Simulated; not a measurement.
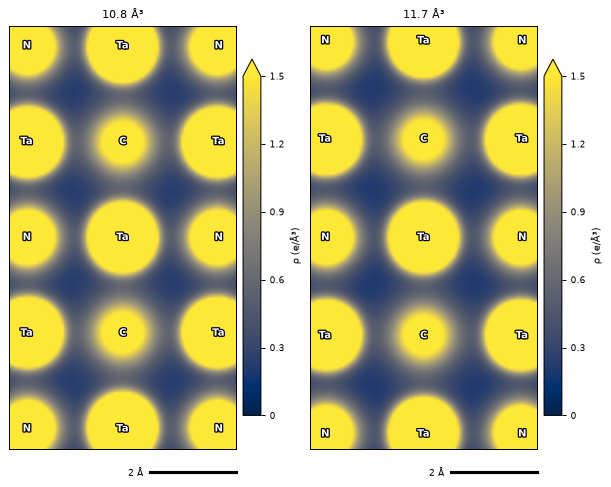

Ta₂CN. The valence electron density of cells scaled evenly to different volumes (given per atom above each panel), on the (110) plane of each (indices in the axes of the cell below), at one length scale and on one colour scale.

A structure from a database of computed crystals, not necessarily the ambient phase.

Theory: Kohn-Sham DFT of a periodic cell, r2SCAN, built-in PAW.

The density is the valence pseudo-density of a PAW calculation; it isn't the true density close to the nuclei.

The largest cell:

```
CELL_PARAMETERS angstrom
3.20848 0.00000 0.00000
0.00000 3.20848 0.00000
0.00000 0.00000 4.54513
ATOMIC_POSITIONS crystal
Ta 0.50000 0.50000 0.50000
Ta 0.00000 0.00000 0.00000
N 0.50000 0.50000 0.00000
C 0.00000 0.00000 0.50000
```

| volume (Å³/atom) | Ta–N contact in the plane (Å) | ρ at its midpoint (e/Å³) | pressure (GPa) | 
| --- | --- | --- | --- |
| 10.81 | 2.210 | 0.523 | 1.2 | 
| 11.04 | 2.225 | ? | ? | 
| 11.70 | 2.269 | 0.462 | −22.1 | 

### Estimate the missing row, and compare with the calculation.

Over the known rows ln ρ falls by 2.10 per Å of Ta–N distance (the line through the two), which gives 0.507 e/Å³ at 2.225 Å; the calculation gives 0.507 e/Å³. For the pressure, a straight line in volume between the neighbouring rows gives −4.8 GPa; the calculation gives −5.6, lower because pressure rises ever faster on compression.

Time and hardware: 3 timed runs behind this (r2SCAN single point; inputs of 4 atoms) took 6.8 to 7 s of wall time each, on 2 threads of Arm Neoverse V1. Launch command: `dft run input.yaml --threads 2 --pin off --max-ram 5632MiB --backend cpu --events-out ev --progress --plain --runs-dir out`. The hosts were shared, and the program was a development build.
